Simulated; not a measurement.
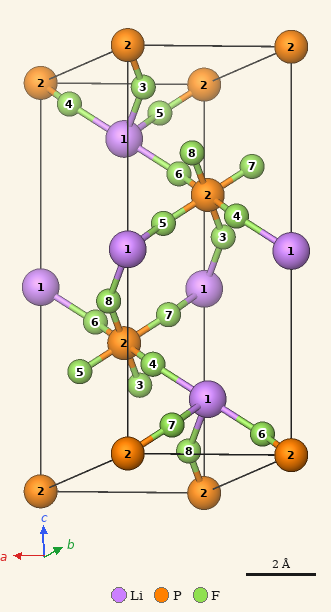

The starting point is solid LiPF$_{6}$ (set up in R-3) in its unrelaxed database cell. A ball-and-stick model of the conventional cell (3 times the calculation's cell), seen from a free direction. Lengths and directions refer to the drawn axes.

These are results of DFT PBE, scalar-relativistic, plane waves, PAW, not measurements. (plane-wave cutoff 420 eV; k-point mesh 6 × 6 × 6; occupations gaussian; smearing width 0.02 eV; no spin polarisation)

Change: The cell is strained by −7.8 % along c and +1.2 % across it (volume −5.6 %) and the F atoms are displaced by 0.28 Å relative to the cell: F4 0.28 Å along [−1 2 −1]. No relaxation follows.

Question: What does the calculation give for the changed structure?

Answer: Near-neighbour distances before and after: F–Li 1.993 → 1.712 Å, F–P 1.616 → 1.856 Å. The space group stays R-3 (No. 148). Energy change: +653 meV per atom. Pressure: 6.8 GPa before, −7.8 GPa after. The principal stresses (compression positive) are −4.4 GPa along c and −9.4 GPa across it. The largest forces, 5.9 eV/Å, act on 6 atoms; on F3 it points along [2 3 1]. The forces point straight back along the displacements (cosine −0.99). The gap on the k-mesh: 8.34 eV before, 3.19 eV after.

The changed structure in the same view:

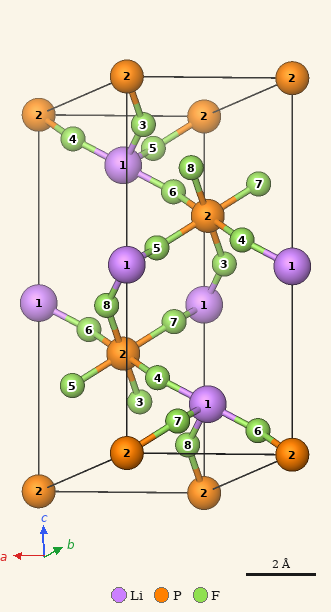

Of two timed runs behind this (PBE single point; inputs of 8 atoms), the shorter took 9.8 s of wall time and the longer 11 s, on one thread of Intel Xeon at 2.7 GHz. Launch command: `dft run input.yaml --threads 1 --pin off --max-ram 2560MiB --backend cpu --events-out ev --progress --plain --runs-dir out`. The hosts were shared, so the times are rough. The program was a development build.
